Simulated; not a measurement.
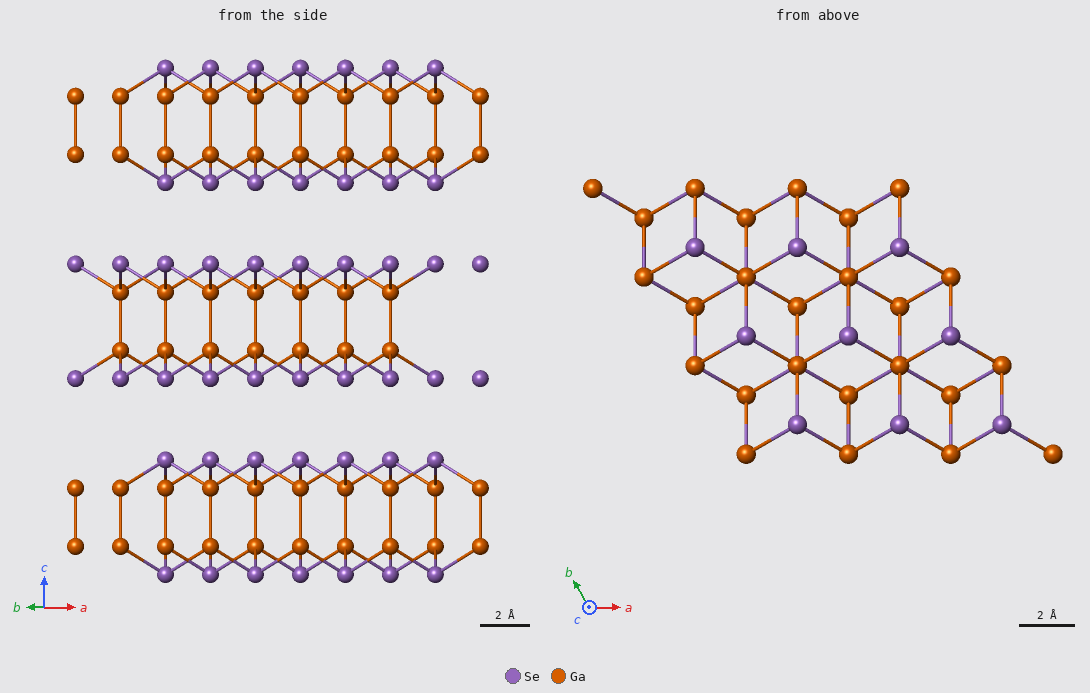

A ball-and-stick picture of a periodic slab, seen from the side and from above. The surface normal points up in side views; the vacuum is left out. 3×3 cells are drawn in the plane, with atoms at the edges repeated.

The cell holds 6 Ga, 6 Se. The slab was cut from bulk GaSe (P-6m2).

> With which atoms do the two faces end?

The top face ends in Se, the bottom face in Se. The two faces are alike.

> What is the slab's thickness, atom centre to atom centre?

About 21 Å from the lowest to the highest atom.

> How are the atomic planes stacked?

Twelve planes: Se / Ga / Ga / Se / Se / Ga / Ga / Se / Se / Ga / Ga / Se.

> Along which plane was the crystal cut?

(0 0 1).

All computed values are from the program, DFT PBEsol, scalar-relativistic, plane waves, PAW. Settings: a 420 eV plane-wave basis, a 9×9×1 k-point mesh, Gaussian smearing of 0.05 eV, no spin polarisation.

> How do the band edges align with the vacuum level on the upper side?

The valence edge lies 5.40 eV below it (ionisation potential) and the conduction edge 3.99 eV (electron affinity). These are Kohn-Sham band edges, only estimates of the true removal and addition energies, and on cut faces they can belong to dangling-bond states in place of the bulk bands.

Its origin is a structure as deposited in the Crystallography Open Database, from which, or from its relaxed cell, a slab was cut. The atoms were relaxed in a fixed cell with DFT PBEsol, scalar-relativistic, plane waves, PAW.

Time and hardware: the PBEsol relaxation behind this (12 atoms in its input) needed 75 s of wall time on one thread (processor not recorded). The program was a development build.
